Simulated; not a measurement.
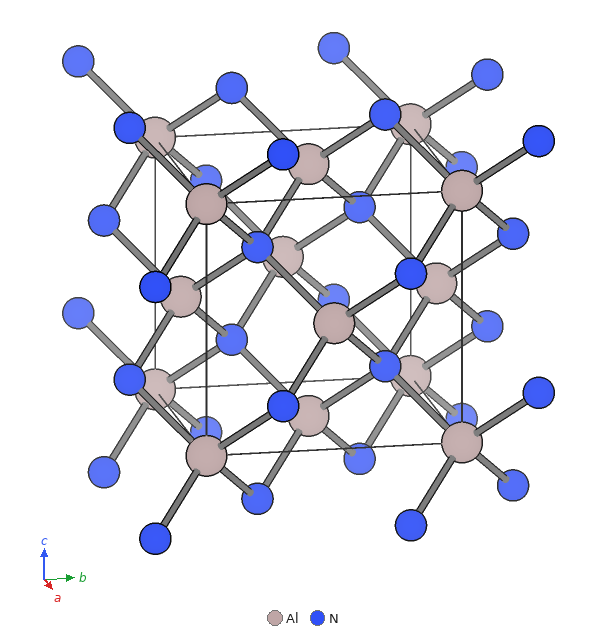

Ball-and-stick representation of a periodic structure, projected slightly off an axis. The box is the conventional unit cell; atoms on or close to its faces, edges and corners are drawn wherever they repeat. Bonded neighbours in the next cells are drawn too.

The formula is AlN. The lattice is face-centred cubic and the space group F-43m (No. 216). Prototype: zinc blende (sphalerite type). Counting shared atoms by their share gives 4 Al, 4 N, or 8 atoms. Each Al has four N in a tetrahedral arrangement. N is linked to four Al in a tetrahedral arrangement. The bonds build a three-dimensional framework.

Origin of the cell: a structure listed in the Materials Project. The cell was then strained or its atoms displaced on purpose. The program was used for an electronic-structure calculation on it.

Cost: the PBE phonon run behind this took 28 s on one thread of Arm Neoverse V1, with a peak memory of 0.45 GiB. The host was shared, so the time is rough. The program was a development build.
